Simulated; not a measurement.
Consider this structure.

```cif
data_structure
_symmetry_space_group_name_H-M 'P 1'
_symmetry_Int_Tables_number 1
_cell_length_a 3.6300
_cell_length_b 3.6300
_cell_length_c 11.7056
_cell_angle_alpha 89.112
_cell_angle_beta 88.223
_cell_angle_gamma 60.000
_cell_volume 133.51
loop_
_atom_site_label
_atom_site_type_symbol
_atom_site_fract_x
_atom_site_fract_y
_atom_site_fract_z
_atom_site_occupancy
Zr1 Zr 0.02500 0.00000 0.25000 1
Zr2 Zr 0.97500 0.00000 0.75000 1
S1 S 0.37079 0.33333 0.12540 1
S2 S 0.32079 0.33333 0.62540 1
S3 S 0.62921 0.66667 0.87460 1
S4 S 0.67921 0.66667 0.37460 1
```

Say what kind of structure these coordinates give.

Answer. Formula: ZrS$_{2}$. Space group: P-1 (No. 2). Lattice: primitive triclinic. The cell holds 6 atoms (2 Zr, 4 S), Z = 2. The neighbours of Zr are six S in an octahedral arrangement at 2.55 Å. The coordination shell of S holds three Zr in a trigonal pyramidal arrangement at 2.55 Å. Some metal-metal contacts may not be counted. The contacts within bonding distance build ZrS2 layers parallel to (001).

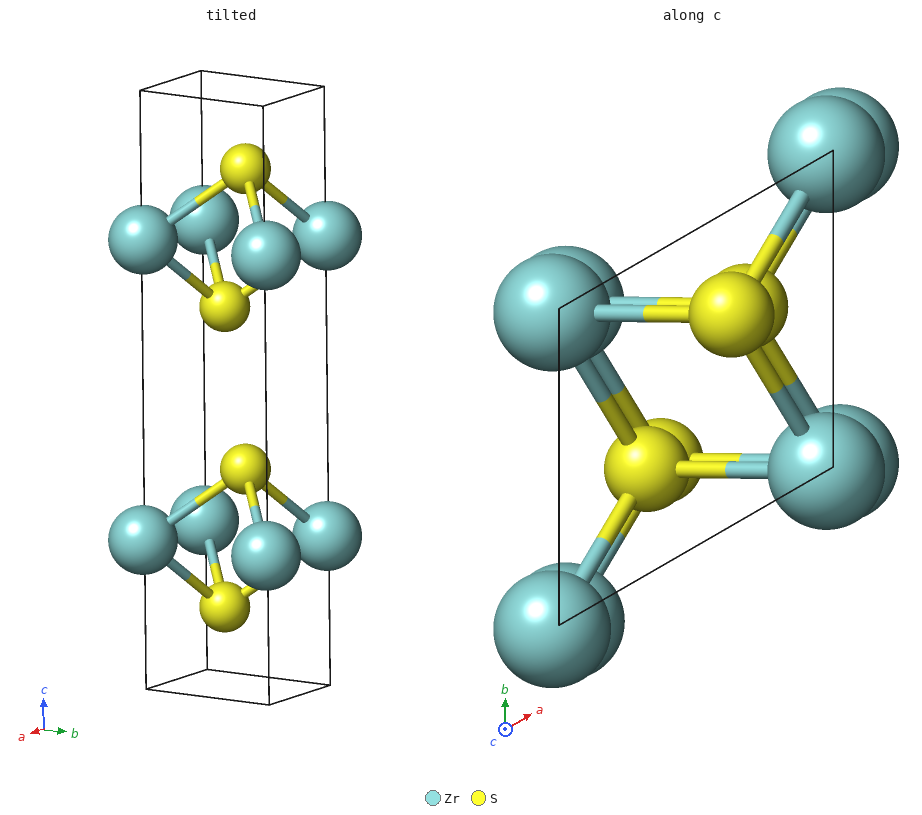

The image is a ball-and-stick drawing of a crystal, viewed slightly off an axis and along the c axis. One conventional unit cell is framed, with atoms on its boundary repeated. Colours: zirconium light teal, sulfur yellow.

The model was built from a structure as deposited in the Crystallography Open Database. The cell was then strained or its atoms displaced on purpose. It went into a calculation with the program.

Cost: the PBEsol single point behind this (6 atoms in its input) took 12 s on 2 threads of Arm Neoverse V1, with a peak memory of 0.57 GiB. Command: `dft run input.yaml --threads 2 --pin off --max-ram 5120MiB --backend cpu --events-out ev --progress --plain --runs-dir out`. The host was shared, and the program was a development build.
